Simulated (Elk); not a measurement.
The coordinates of a crystal:

```cif
data_structure
_symmetry_space_group_name_H-M 'F m -3 m'
_symmetry_Int_Tables_number 225
_cell_length_a 3.5133
_cell_length_b 3.5133
_cell_length_c 3.5133
_cell_angle_alpha 90.000
_cell_angle_beta 90.000
_cell_angle_gamma 90.000
_cell_volume 43.37
loop_
_atom_site_label
_atom_site_type_symbol
_atom_site_symmetry_multiplicity
_atom_site_Wyckoff_symbol
_atom_site_fract_x
_atom_site_fract_y
_atom_site_fract_z
_atom_site_occupancy
Co1 Co 4 a 0.00000 0.00000 0.00000 1
```

**Describe what this structure looks like.**

The element is cobalt. The space group is Fm-3m (No. 225); the lattice is face-centred cubic. The structure type is face-centred cubic (Cu type). The cell holds four atoms. Each Co atom is coordinated by twelve Co in a cuboctahedral arrangement at 2.48 Å. The bonds build a three-dimensional framework.

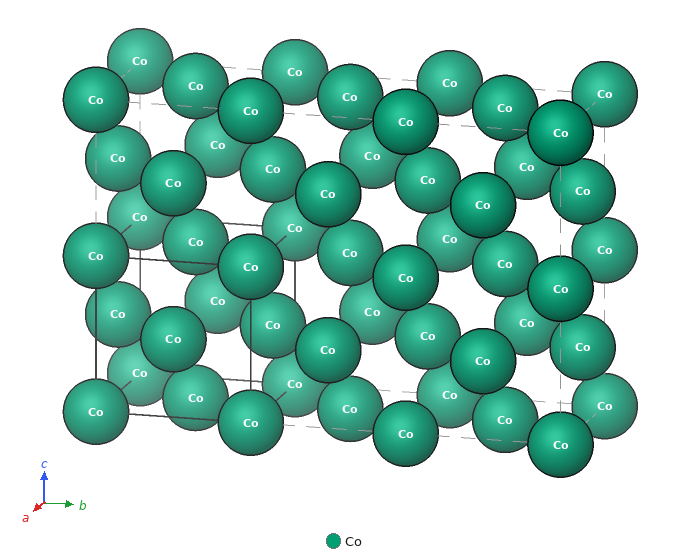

The figure gives a spheres-only picture of the atoms, viewed slightly off an axis. A 1×3×2 array of cells is drawn; the conventional unit cell has the solid edges. Colours: cobalt teal.

It goes back to a structure listed in the Materials Project. Earlier steps of the study may have refined or changed the cell and positions. A calculation with Elk used it as input.

The Elk run behind this took 72 s of wall time on one thread (processor not recorded).
